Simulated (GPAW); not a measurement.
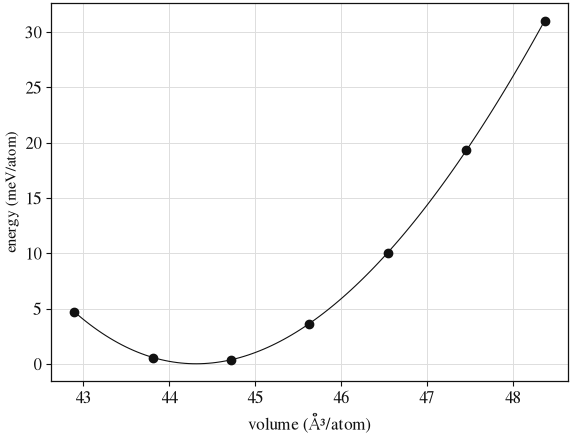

The picture above shows the energy against volume.

Calculation (GPAW 26.7.0): PAW DFT in plane waves, on a grid or in atomic orbitals, no spin polarisation; energies at scaled volumes of the given cell, shape and fractions fixed, counted from the fit's minimum, third-order Birch-Murnaghan fit. Level: r2SCAN.

**For which of these solids was it computed?**
A. PbS, Fm-3m (No. 225)
B. KCl, Fm-3m (No. 225)
C. CdS, P3m1 (No. 156)

C, CdS: energy from 0.36 meV/atom to 31.04 meV/atom, V0 44.32 Å³/atom, B0 31.3 GPa. The others give: PbS, energy from 0.00 meV/atom to 33.81 meV/atom, V0 26.6 Å³/atom, B0 57.9 GPa; KCl, energy from 0.02 meV/atom to 7.23 meV/atom, V0 31.1 Å³/atom, B0 19.2 GPa.

For CdS, limits of the calculation: the fit and the printed pressures may not fully agree, or the minimum may lie near the end of the range; the atomic fractions, and in a volume scan the shape, are frozen while scaling, which makes layered, chain and framework solids too stiff.

For KCl, limits of the calculation: the fit and the printed pressures may not fully agree, or the minimum may lie near the end of the range.

For PbS, limits of the calculation: the fit and the printed pressures may not fully agree, or the minimum may lie near the end of the range; spin-orbit coupling left out, heavy elements.

Time and hardware: 3 timed runs behind this (r2SCAN equation of state; inputs of 2 atoms) took 3.4 to 8 min of wall time each, on one thread of Arm Neoverse V2 or Intel Xeon Platinum 8488C (Sapphire Rapids). The hosts were shared, so the times are rough.
